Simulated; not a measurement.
## Geometry relaxation, with input and output: Ni$_{2}$Si (part 1 of 2)

- system: Ni$_{2}$Si (Pnma, 12 atoms in the cell)
- method: DFT PBE, scalar-relativistic, plane waves, PAW, no spin polarisation

The structure derives from an entry of the Crystallography Open Database. It belongs to a series of runs on one base structure; here: volume × 0.97, shape and atoms relaxed. Figures and captions count atoms from 1; the log counts them from 0 in places.

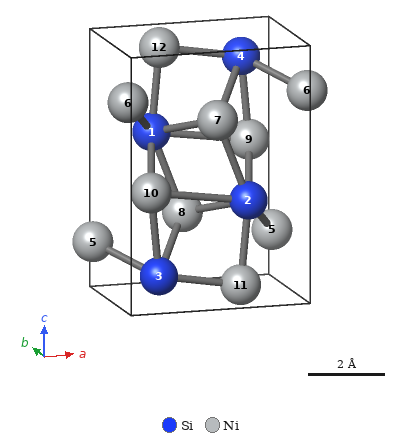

The structure as given in the input (ball-and-stick view of the cell of the calculation, seen slightly off an axis; atoms are numbered from 1 in the order of the input). An atom can appear more than once, as a periodic image.

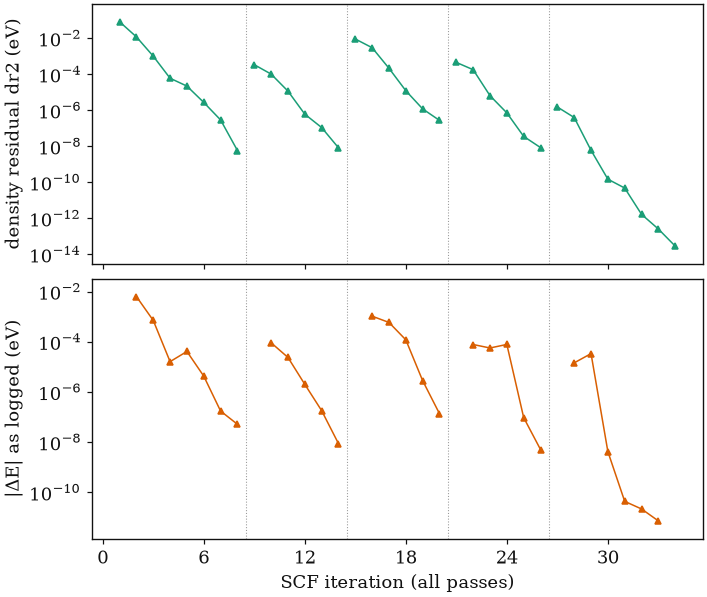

Convergence of the self-consistent field: density residual dr2 and size of the energy change against the SCF iteration. The dotted lines part the SCF passes of the relaxation: geometry steps, rejected trials and re-solves on a re-selected basis. The 5 passes take 6 to 8 iterations each, 34 in all.

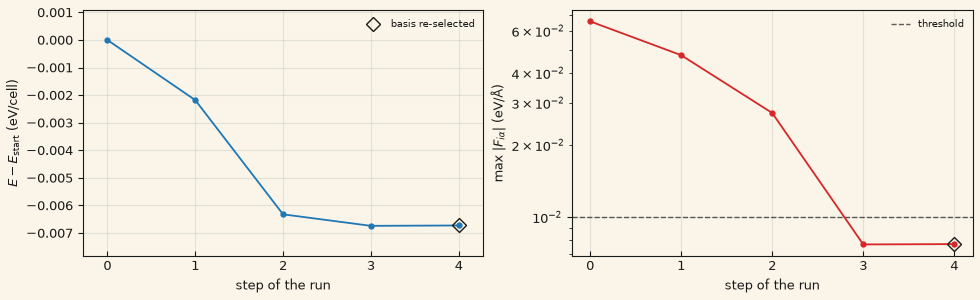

Progress of the relaxation, step by step (the first geometry is step 0 here and step 1 in the log).

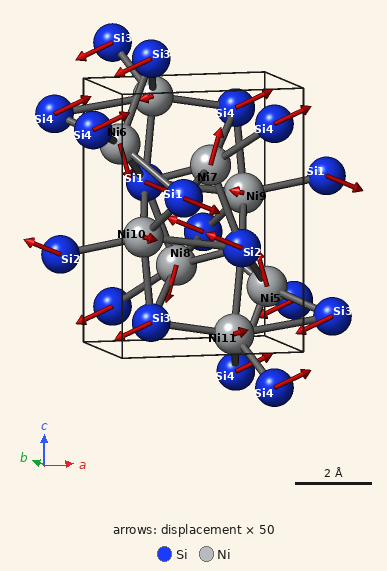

The starting structure with the displacements (without the part carried along by the change of the cell) as red arrows, magnified 50 times (ball-and-stick view of the cell of the calculation, with bonded neighbours outside it, seen slightly off an axis). After 3 geometry steps the energy has fallen by 6.7 meV per cell of the calculation. Largest force component: 0.066 eV/Å at the start, 0.0077 eV/Å at the end. The pressure goes from 6.68 to 6.14 GPa. The largest moves relative to the cell, 0.022 Å, are those of Si1, Si2, Si3 and Si4. By element the largest moves are Si 0.022 Å, Ni 0.021 Å. The drawn cell changes at constant volume: a 4.971 → 4.937 Å (−0.7 %), b 3.692 → 3.708 Å (+0.4 %), c 7.005 → 7.024 Å (+0.3 %). Among the contacts that change: Si1–Ni9 2.730 → 2.682 Å, Si1–Ni10 2.292 → 2.298 Å, Si1–Ni8 2.391 → 2.396 Å, Si1–Ni6 2.554 → 2.558 Å. The space group stays Pnma (No. 62). A last SCF at the same geometry on a re-selected plane-wave basis shifts the energy by +0.0 meV per cell of the calculation. (Atoms are counted from 1 in the order of the input.)

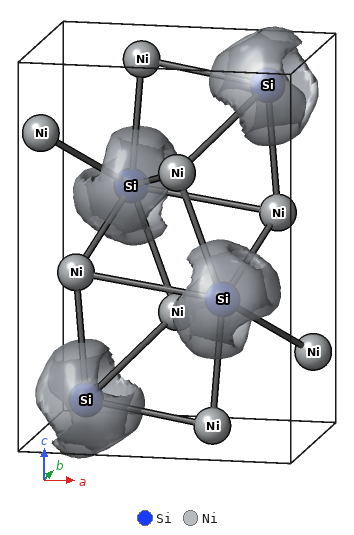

Isosurface of the ELF at 0.6 (grey), seen slightly off an axis. Only the valence region is drawn (cores and ρ < 0.01 e/Å³ removed). Sticks mark near contacts. The outline is the cell set on symmetry axes. Values along some short contacts: Si–Ni (2.30 Å): the ELF is about 0.45 at the midpoint. Si–Ni (2.40 Å): the ELF is about 0.45 at the midpoint. The plotted fields are those of the smooth pseudo-waves, so they aren't physical inside the PAW spheres.

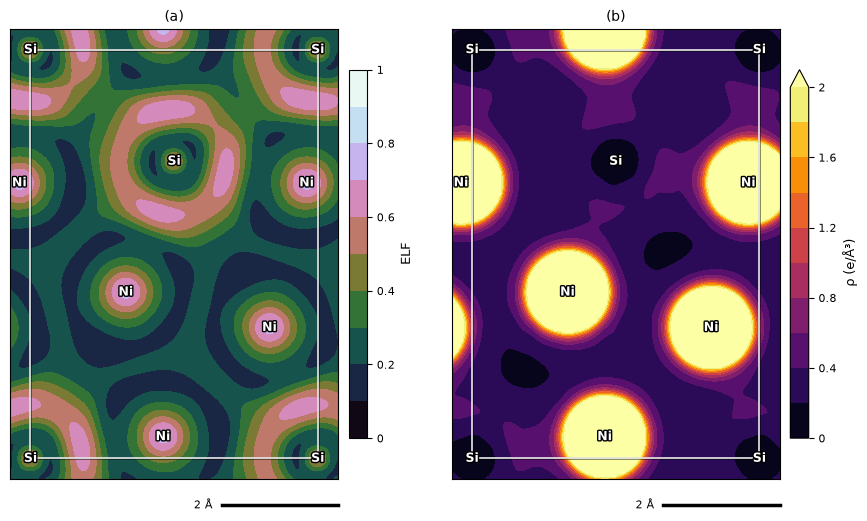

(a) ELF; (b) valence electron density on the (010) plane of the conventional cell. The section cuts through Si and Ni sites. Si–Ni (2.31 Å): ρ at the midpoint is about 0.47 e/Å³; the ELF is about 0.45 at the midpoint. Si–Ni (2.40 Å): ρ at the midpoint is about 0.41 e/Å³; the ELF is about 0.45 at the midpoint. Away from the nuclei the density in this plane falls to 0.17 e/Å³ at its lowest. The strong features right at Ni lie inside the PAW spheres (semicore, d or f shells) and say nothing about bonding.

The input and output of the run follow.

**Input**
```yaml
crystal:
  lattice:
    - [4.9713304157, 0.0, 0.0]
    - [0.0, 3.692230927, 0.0]
    - [0.0, 0.0, 7.0050683302]
  atoms:
    - { symbol: Si, position: [0.2867796788, 0.75, 0.614710862] }
    - { symbol: Si, position: [0.7132203212, 0.25, 0.385289138] }
    - { symbol: Si, position: [0.2132203212, 0.25, 0.114710862] }
    - { symbol: Si, position: [0.7867796788, 0.75, 0.885289138] }
    - { symbol: Ni, position: [0.9593959776, 0.75, 0.2038409279] }
    - { symbol: Ni, position: [0.0406040224, 0.25, 0.7961590721] }
    - { symbol: Ni, position: [0.5406040224, 0.25, 0.7038409279] }
    - { symbol: Ni, position: [0.4593959776, 0.75, 0.2961590721] }
    - { symbol: Ni, position: [0.8305792014, 0.75, 0.5603012839] }
    - { symbol: Ni, position: [0.1694207986, 0.25, 0.4396987161] }
    - { symbol: Ni, position: [0.6694207986, 0.25, 0.0603012839] }
    - { symbol: Ni, position: [0.3305792014, 0.75, 0.9396987161] }
basis:
  ecutwfc: 420
kpoints:
  mp_grid: { grid: [8, 10, 6] }
hamiltonian:
  xc: pbe
scf:
  occupations: { method: gaussian, width: 0.1 }
output:
  forces: true
  stress: true
  eigenvalues: true
  write_density: true
  write_potential: true
  elf: true
  volumetric_format: npy
relax:
  adjacent_minimum: "off"
  f_tol: 0.01
  max_steps: 30
  cell: { stress_tol: 0.1, fix: [volume] }
```

Launch command:
```bash
dft run input.yaml --threads 4 --pin off --max-ram 10240MiB --backend cpu --events-out ev --progress --plain --runs-dir out
```

**Output**
```
Engine: dft, x86_64-unknown-linux-gnu
Pseudopotentials: kind: paw
Pseudopotential: Si, paw, valence charge 4, recommended cutoff 420 eV (normal), Si.paw
Pseudopotential: Ni, paw, valence charge 18, recommended cutoff 420 eV (normal), Ni.paw
Functional definition: PBE
  parameter kappa = 0.804
  parameter beta = 0.06672455060314922
  exchange = pbe_x(kappa = kappa, mu = beta*pi^2/3)
  correlation = pbe_c(beta = beta)
Crystal: 12 atoms, lattice volume = 128.580 Å³
Basis set: ecut = 420 eV, 2511 PW (Γ), exchange–correlation on 72×50×96 points (8 copies of the dense FFT grid, shifted against one another)
Bands: 96, of which v1, the nominal top of the filled ones, is band 80 counted from 1 (79 counted from 0)
Symmetry: 8 space group operations
Space group: Pnma (ITA 62), of the structure as read, at distance tolerance 5.0e-5 Å
k-points: 120 of 480
Non-local potential: Si, projectors of the file, l = 0: 2, l = 1: 2, l = 2: 2
Non-local potential: Ni, projectors of the file, l = 0: 3, l = 1: 2, l = 2: 3, l = 3: 1
PAW form: soft (Blöchl's): semilocal exchange-correlation on the pseudo side does not see the compensation charge
PAW one-centre angular grid: Si, 110 points (default); XC on 64 Gauss nodes
PAW one-centre angular grid: Ni, 590 points (default); XC on 64 Gauss nodes
Initial density: superposition of atomic densities (neutral atoms: chi_scale 0, normalization atom), corrected by the library's trained network
Initial wavefunctions: pseudopotential atomic-orbital guess
Functional: x = pbe(κ = 0.804, μ = 0.2195149727645171), c = pbe(β = 0.06672455060314922)
SCF iter   1: F=—  HF=-49267.512266 eV  |F-HF|=—  |Δ(HF+E_count)|=         —  Δρ=9.83e-3  dr2=8.23e-2  ethr=1.77e-3  ⟨swp⟩=5.1  Hψ=40539  notcnv=0  defer=73
preconditioner: auto → Kerker (q_TF=auto, 2.830 Å⁻¹)  [metal: Δε(μ)=0.013 eV  Ē_g=7.384 eV  σ=0.100 eV  W_gap=0.07  n_scr=52 (ndim 8)  ℏωp=32.1 eV  f_vac=0.000  D(μ)=5.81/eV (n_scr^D=52)]
SCF iter   2: F=—  HF=-49267.505968 eV  |F-HF|=—  |Δ(HF+E_count)|=   6.30e-3  Δρ=3.60e-3  dr2=1.19e-2  ethr=5.14e-5  ⟨swp⟩=2.0  Hψ=14184  notcnv=0  defer=283
SCF iter   3: F=—  HF=-49267.505263 eV  |F-HF|=—  |Δ(HF+E_count)|=   7.05e-4  Δρ=8.41e-4  dr2=1.01e-3  ethr=7.46e-6  ⟨swp⟩=1.4  Hψ=10656  notcnv=0  defer=283
SCF iter   4: F=—  HF=-49267.505247 eV  |F-HF|=—  |Δ(HF+E_count)|=   1.61e-5  Δρ=2.45e-4  dr2=6.00e-5  ethr=6.30e-7  ⟨swp⟩=2.5  Hψ=17308  notcnv=0  defer=283
SCF iter   5: F=—  HF=-49267.505206 eV  |F-HF|=—  |Δ(HF+E_count)|=   4.09e-5  Δρ=1.65e-4  dr2=2.20e-5  ethr=3.75e-8  ⟨swp⟩=2.0  Hψ=17344  notcnv=0  defer=283
SCF iter   6: F=—  HF=-49267.505202 eV  |F-HF|=—  |Δ(HF+E_count)|=   4.26e-6  Δρ=5.31e-5  dr2=2.73e-6  ethr=1.37e-8  ⟨swp⟩=2.0  Hψ=15464  notcnv=0  defer=283
SCF iter   7: F=—  HF=-49267.505202 eV  |F-HF|=—  |Δ(HF+E_count)|=   1.73e-7  Δρ=1.39e-5  dr2=2.90e-7  ethr=1.71e-9  ⟨swp⟩=2.4  Hψ=18539  notcnv=0  defer=283
SCF iter   8: F=-49267.505202 eV  HF=-49267.505202 eV  |F-HF|=5.88e-9  |Δ(HF+E_count)|=   5.15e-8  Δρ=2.33e-6  dr2=5.82e-9  ethr=6.25e-11  ⟨swp⟩=12.4  Hψ=82954  notcnv=0
SCF 1 converged in 8 iterations: F = -49267.505202 eV  dr2 = 5.82e-9
  greatest PAW one-centre occupation: 1.001 electrons in one spin orbital (limit 2), on the Ni atom at site 7 (counted from 0), in its partial waves of l = 1
relax step   1: F+E_penalty+E_count = -49267.50520193 eV  Δ(F+E_penalty+E_count) = +0.000e0 eV  max|allowed force component| = 6.581e-2 eV/Å  Δτ_max = 0.0000 Å  P = +6.678 GPa  Ω = 128.580 Å³  fix = [volume]  reactions: volume +6.678 GPa  (8 SCF iters, dr2 threshold 1.00e-7 eV, accepted)
Basis set: ecut = 420 eV, 2503 PW (Γ), exchange–correlation on 72×50×96 points (8 copies of the dense FFT grid, shifted against one another)
Initial density: handed on by an earlier stage of this run
Initial wavefunctions: those handed on with the density
iter 1 solved again at ethr=2.25e-7 eV; its pass at ethr=3.10e-3 eV (dr2=3.60e-4 eV) is discarded
SCF iter   1: F=—  HF=-49267.507498 eV  |F-HF|=—  |Δ(HF+E_count)|=         —  Δρ=5.30e-4  dr2=3.40e-4  ethr=2.25e-7  ⟨swp⟩=2.0  Hψ=44785  notcnv=0
preconditioner: auto → Kerker (q_TF=auto, 2.830 Å⁻¹)  [metal: Δε(μ)=0.016 eV  Ē_g=7.381 eV  σ=0.100 eV  W_gap=0.09  n_scr=52 (ndim 8)  ℏωp=32.1 eV  f_vac=0.000  D(μ)=6.02/eV (n_scr^D=52)]
SCF iter   2: F=—  HF=-49267.507407 eV  |F-HF|=—  |Δ(HF+E_count)|=   9.08e-5  Δρ=2.60e-4  dr2=1.02e-4  ethr=2.13e-7  ⟨swp⟩=1.0  Hψ=11520  notcnv=0
SCF iter   3: F=—  HF=-49267.507383 eV  |F-HF|=—  |Δ(HF+E_count)|=   2.37e-5  Δρ=8.66e-5  dr2=1.16e-5  ethr=6.40e-8  ⟨swp⟩=2.7  Hψ=19024  notcnv=0
SCF iter   4: F=—  HF=-49267.507381 eV  |F-HF|=—  |Δ(HF+E_count)|=   2.01e-6  Δρ=2.72e-5  dr2=6.08e-7  ethr=7.25e-9  ⟨swp⟩=2.5  Hψ=16559  notcnv=0
iter 5 did not close the SCF: its close was put off for the readings that it lacked (scf_convergence_deferred on its scf_iter line)
SCF iter   5: F=-49267.507381 eV  HF=-49267.507381 eV  |F-HF|=1.15e-7  |Δ(HF+E_count)|=   1.80e-7  Δρ=1.13e-5  dr2=1.10e-7  ethr=3.80e-10  ⟨swp⟩=2.1  Hψ=18450  notcnv=0
SCF iter   6: F=-49267.507381 eV  HF=-49267.507381 eV  |F-HF|=6.70e-9  |Δ(HF+E_count)|=   8.77e-9  Δρ=3.08e-6  dr2=8.28e-9  ethr=6.89e-11  ⟨swp⟩=5.9  Hψ=73266  notcnv=0
SCF 2 converged in 6 iterations: F = -49267.507381 eV  dr2 = 8.28e-9
relax step   2: F+E_penalty+E_count = -49267.50738125 eV  Δ(F+E_penalty+E_count) = -2.179e-3 eV  max|allowed force component| = 4.754e-2 eV/Å  Δτ_max = 0.0041 Å  P = +6.580 GPa  Ω = 128.580 Å³  energy of the carried Pulay correction = +1.522e-17 eV  fix = [volume]  reactions: volume +6.580 GPa  (6 SCF iters, dr2 threshold 4.52e-7 eV, accepted)
iter 1 solved again at ethr=5.90e-6 eV; its pass at ethr=3.10e-3 eV (dr2=9.43e-3 eV) is discarded
SCF iter   1: F=—  HF=-49267.513274 eV  |F-HF|=—  |Δ(HF+E_count)|=         —  Δρ=2.75e-3  dr2=9.09e-3  ethr=5.90e-6  ⟨swp⟩=1.9  Hψ=53952  notcnv=0
preconditioner: auto → Kerker (q_TF=auto, 2.830 Å⁻¹)  [metal: Δε(μ)=0.006 eV  Ē_g=7.376 eV  σ=0.100 eV  W_gap=0.04  n_scr=52 (ndim 8)  ℏωp=32.1 eV  f_vac=0.000  D(μ)=6.32/eV (n_scr^D=56)]
SCF iter   2: F=—  HF=-49267.512233 eV  |F-HF|=—  |Δ(HF+E_count)|=   1.04e-3  Δρ=1.42e-3  dr2=2.98e-3  ethr=5.68e-6  ⟨swp⟩=1.0  Hψ=11520  notcnv=0
SCF iter   3: F=—  HF=-49267.511647 eV  |F-HF|=—  |Δ(HF+E_count)|=   5.86e-4  Δρ=3.55e-4  dr2=2.15e-4  ethr=1.86e-6  ⟨swp⟩=2.7  Hψ=18751  notcnv=0
SCF iter   4: F=—  HF=-49267.511527 eV  |F-HF|=—  |Δ(HF+E_count)|=   1.19e-4  Δρ=1.30e-4  dr2=1.22e-5  ethr=1.35e-7  ⟨swp⟩=2.1  Hψ=18026  notcnv=0
SCF iter   5: F=—  HF=-49267.511525 eV  |F-HF|=—  |Δ(HF+E_count)|=   2.81e-6  Δρ=3.99e-5  dr2=1.19e-6  ethr=7.61e-9  ⟨swp⟩=2.0  Hψ=17744  notcnv=0
SCF iter   6: F=-49267.511524 eV  HF=-49267.511525 eV  |F-HF|=2.64e-7  |Δ(HF+E_count)|=   1.36e-7  Δρ=1.64e-5  dr2=2.74e-7  ethr=1.74e-10  ⟨swp⟩=10.4  Hψ=90805  notcnv=0
SCF 3 converged in 6 iterations: F = -49267.511524 eV  dr2 = 2.74e-7
  Residual-converged pass: ⟨swp⟩=1.0  Hψ=12003  notcnv=0  max |occ|·‖R‖ = 7.1e-9 eV (tolerance 1.0e-8 eV)  dr2=2.74e-7  dr2_onsite=9.54e-8  max |Δocc| = 1.3e-10
relax step   3: F+E_penalty+E_count = -49267.51152424 eV  Δ(F+E_penalty+E_count) = -4.143e-3 eV  max|allowed force component| = 2.727e-2 eV/Å  Δτ_max = 0.0239 Å  P = +6.105 GPa  Ω = 128.580 Å³  energy of the carried Pulay correction = +1.522e-17 eV  fix = [volume]  reactions: volume +6.105 GPa  (6 SCF iters, dr2 threshold 2.79e-7 eV, accepted)
iter 1 solved again at ethr=2.93e-7 eV; its pass at ethr=3.10e-3 eV (dr2=4.68e-4 eV) is discarded
SCF iter   1: F=—  HF=-49267.512153 eV  |F-HF|=—  |Δ(HF+E_count)|=         —  Δρ=5.96e-4  dr2=4.55e-4  ethr=2.93e-7  ⟨swp⟩=2.1  Hψ=45598  notcnv=0
preconditioner: auto → Kerker (q_TF=auto, 2.830 Å⁻¹)  [metal: Δε(μ)=0.002 eV  Ē_g=7.373 eV  σ=0.100 eV  W_gap=0.01  n_scr=52 (ndim 8)  ℏωp=32.1 eV  f_vac=0.000  D(μ)=6.39/eV (n_scr^D=56)]
SCF iter   2: F=—  HF=-49267.512076 eV  |F-HF|=—  |Δ(HF+E_count)|=   7.73e-5  Δρ=3.35e-4  dr2=1.79e-4  ethr=2.85e-7  ⟨swp⟩=1.0  Hψ=11520  notcnv=0
SCF iter   3: F=—  HF=-49267.512020 eV  |F-HF|=—  |Δ(HF+E_count)|=   5.63e-5  Δρ=6.40e-5  dr2=6.45e-6  ethr=1.12e-7  ⟨swp⟩=2.1  Hψ=16496  notcnv=0
SCF iter   4: F=—  HF=-49267.511942 eV  |F-HF|=—  |Δ(HF+E_count)|=   7.80e-5  Δρ=2.95e-5  dr2=7.16e-7  ethr=4.03e-9  ⟨swp⟩=2.0  Hψ=17225  notcnv=0
iter 5 did not close the SCF: its close was put off for the readings that it lacked (scf_convergence_deferred on its scf_iter line)
SCF iter   5: F=-49267.511941 eV  HF=-49267.511941 eV  |F-HF|=2.16e-8  |Δ(HF+E_count)|=   9.49e-8  Δρ=6.25e-6  dr2=3.54e-8  ethr=4.48e-10  ⟨swp⟩=2.1  Hψ=20523  notcnv=0
SCF iter   6: F=-49267.511941 eV  HF=-49267.511941 eV  |F-HF|=7.84e-9  |Δ(HF+E_count)|=   5.08e-9  Δρ=3.15e-6  dr2=8.47e-9  ethr=2.21e-11  ⟨swp⟩=5.9  Hψ=72298  notcnv=0
SCF 4 converged in 6 iterations: F = -49267.511941 eV  dr2 = 8.47e-9
  greatest PAW one-centre occupation: 1.001 electrons in one spin orbital (limit 2), on the Ni atom at site 5 (counted from 0), in its partial waves of l = 1
relax step   4: F+E_penalty+E_count = -49267.51194148 eV  Δ(F+E_penalty+E_count) = -4.172e-4 eV  max|allowed force component| = 7.702e-3 eV/Å  Δτ_max = 0.0054 Å  P = +6.135 GPa  Ω = 128.580 Å³  energy of the carried Pulay correction = +1.522e-17 eV  fix = [volume]  reactions: volume +6.135 GPa  (6 SCF iters, dr2 threshold 1.30e-7 eV, accepted)
Initial wavefunctions: pseudopotential atomic-orbital guess (no wavefunctions were taken with the density)
iter 1 solved again at ethr=3.49e-7 eV; its pass at ethr=3.10e-3 eV (dr2=5.58e-4 eV) is discarded
```
